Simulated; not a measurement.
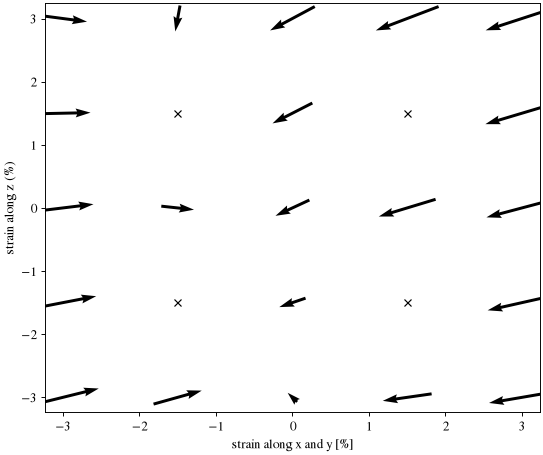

RbIO3 (R3m, No. 160; 5 atoms in the cell). 
- The cell is strained homogeneously, by one strain along x and y and another along z, with fractional coordinates fixed (x along [1 0 0], z along [0 0 1] of the conventional cell).
- The first coordinate is: strain along x and y; the second: strain along z.
- The scan uses a 5 × 5 grid. At 4 points there is no value.
- Points are written as (first, second).
- The reference cell is the one listed in the database, not relaxed at this level.
- All numbers below come from DFT LDA, scalar-relativistic, plane waves, PAW. Settings: cutoff 420 eV, k-mesh 6×6×6, gaussian smearing 0.05 eV, no spin polarisation.

In the figure: crosses at grid points without a value, arrows along the force (downhill), their lengths compressed.

**The arrows alone are given. Where is the energy lowest?**

The arrows converge at about (−0.3 %, −2.1 %) (read from the interpolated surface).

The energy map of the same scan:

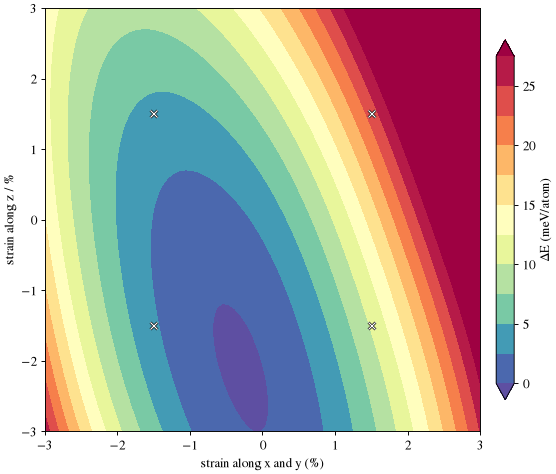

Energies are in meV/atom, from the lowest grid point; between grid points the surface is interpolated.
